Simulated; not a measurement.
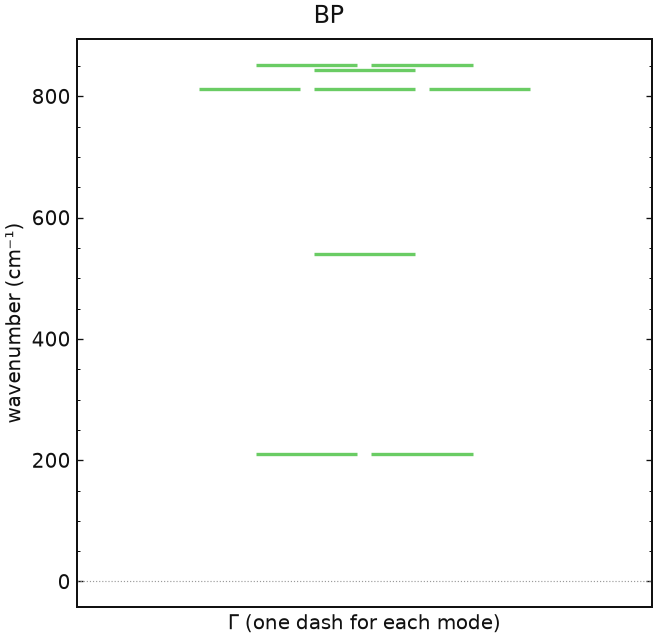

The plot gives the computed zone-centre optical phonon frequencies (the three acoustic modes are left out) for BP, space group P6_3mc (No. 186).

The given structure:
```cif
data_structure
_symmetry_space_group_name_H-M 'P 1'
_symmetry_Int_Tables_number 1
_cell_length_a 3.1138
_cell_length_b 3.1138
_cell_length_c 5.1704
_cell_angle_alpha 90.000
_cell_angle_beta 90.000
_cell_angle_gamma 120.000
_cell_volume 43.41
loop_
_atom_site_label
_atom_site_type_symbol
_atom_site_fract_x
_atom_site_fract_y
_atom_site_fract_z
_atom_site_occupancy
B1 B 0.66667 0.33333 0.50062 1
B2 B 0.33333 0.66667 0.00062 1
P1 P 0.66667 0.33333 0.87438 1
P2 P 0.33333 0.66667 0.37438 1
```

How it was computed, with an electronic-structure code: harmonic phonon frequencies at the zone centre with atoms at rest in the given cell, without the long-range term of polar modes, the three translations left out, imaginary frequencies are negative; plane waves with PAW datasets, Γ-centred k mesh. Level: LDA, no spin polarisation.

wave cutoff 420 eV; k mesh 12×12×8; occupations fixed; pressure 8 GPa; phonon method linear response.

This calculation gives: highest mode 852.4 cm⁻¹ and lowest optical mode 210.0 cm⁻¹.

Now the cell is compressed by 3.2 % in volume, to 10.51 Å³/atom, with shape and atoms relaxed (pressure 15 GPa against 8). Predict the effect.

The highest mode rises from 852.4 to 879.9 cm⁻¹ (+3.2 %) and the lowest optical mode falls from 210.0 to 206.6 cm⁻¹ (−1.6 %). The shift of the highest mode amounts to a Grüneisen parameter of 0.99.

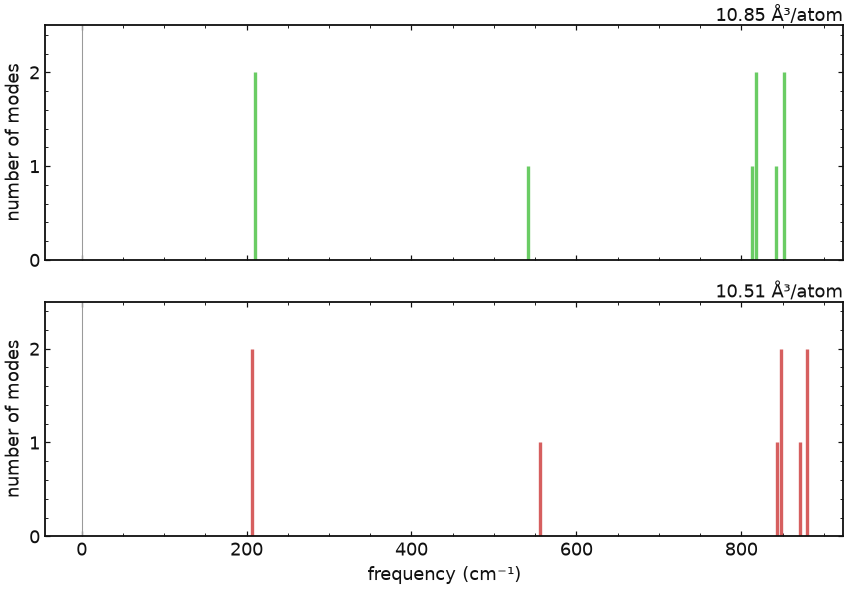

The two results together.

For both, limits of the calculation: a crossing between the sampled k points may be missed; gap may have closed between mesh points.

Of two timed runs behind this (LDA phonon), the shorter needed 2 min of wall time and the longer 2.4 min, on one thread of Intel Xeon Platinum 8488C (Sapphire Rapids). Launch command: `dft run input.yaml --threads 1 --pin off --max-ram 3072MiB --backend cpu --events-out ev --progress --plain --runs-dir out`. The hosts were shared with other jobs. The program was a development build.
